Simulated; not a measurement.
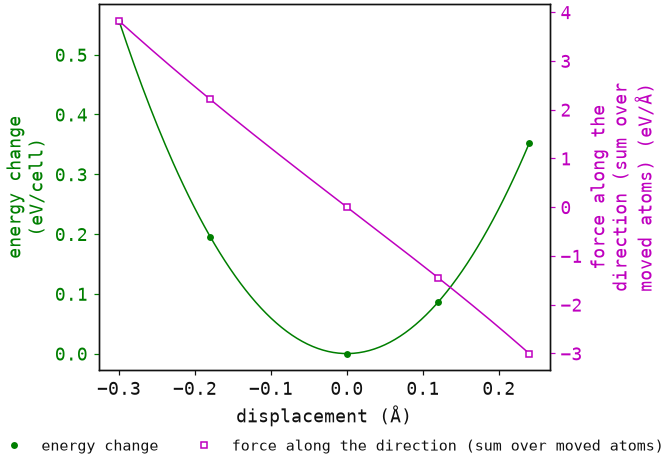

The picture above shows the energy change and force along the direction (sum over moved atoms) against displacement for Mo, space group Im-3m (No. 229).

Cell as given: a = 5.474 Å, b = 5.474 Å, c = 5.474 Å, α = 109.47°, β = 109.47°, γ = 109.47°; 8 atoms.

Computed with an electronic-structure code: one atom of a crystal moved along a line, all else fixed, by plane-wave density functional theory with PAW datasets, free energies less that of the undisturbed cell; scalar-relativistic. Level: PBE, no spin polarisation.

wave cutoff 420 eV; k mesh 14×14×14; occupations Gaussian; smearing width 0.15 eV; k shift (0, 0, 0) (mesh steps); start relaxed; moved atom 1; direction (1, 0, 0) (Cartesian unit vector).

The numbers behind the figure:

| displacement (Å) | energy change (eV/cell) | force along the direction (sum over moved atoms) (eV/Å) |
| --- | --- | --- |
| −0.30 | 0.5566 | 3.82 |
| −0.18 | 0.1956 | 2.21 |
| 0.00 | 0.0000 | 0.00 |
| 0.12 | 0.0860 | −1.45 |
| 0.24 | 0.3519 | −3.00 |

Time and hardware: 5 of the runs behind this (PBE single point; inputs of 8 atoms) took 23 to 61 s of wall time each (median 58 s), on one thread of Intel Xeon 6975P-C (Granite Rapids). The hosts were shared, and the program was a development build.
